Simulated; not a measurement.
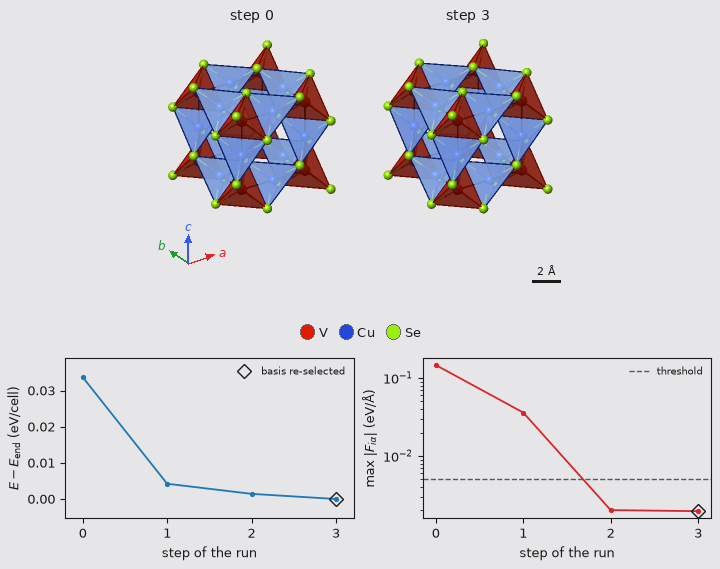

First and last geometry of a relaxation of solid VCu3Se4 (built on the database structure type), with the history of the run. The picture is a polyhedral view of the cell of the calculation, seen from a free direction.

Method: DFT, PBE, plane waves, PAW. Settings: plane-wave cutoff 420 eV; k-point mesh 4 × 4 × 4; occupations fermi dirac; smearing width 0.02 eV; no spin polarisation; cell and atoms relaxed; force threshold 0.005 eV/Å.

Read the history and describe the run.

Answer. It converged. The largest moves relative to the cell, 0.012 Å, are those of Se atoms. Cu and V stay in place. The drawn cell changes as follows: a = b = c 5.575 → 5.640 Å (+1.2 %); the volume changes by +3.5 %. Among the contacts that change: Cu–V 2.788 → 2.820 Å, Cu–Se 2.393 → 2.417 Å, Se–V 2.350 → 2.365 Å. The space group stays P-43m (No. 215). After 2 accepted moves (3 points after the start) the energy has fallen by 33.7 meV per cell of the calculation. The largest force component goes from 0.15 to 0.002 eV/Å. The pressure goes from 2.13 to 0.03 GPa. The SCF was repeated once at an unchanged geometry on a basis and grid sized afresh for the cell, which shifted the energy by 1.4 meV per cell of the calculation at most.

Time and hardware: the PBE relaxation behind this (8 atoms in its input) took 19 s (wall time) on 4 threads of Arm Neoverse V1, with a peak memory of 0.64 GiB. Command: `dft run input.yaml --threads 4 --pin off --max-ram 5529MiB --backend cpu --events-out ev --progress --plain --runs-dir out`. The host was shared, and the program was a development build.
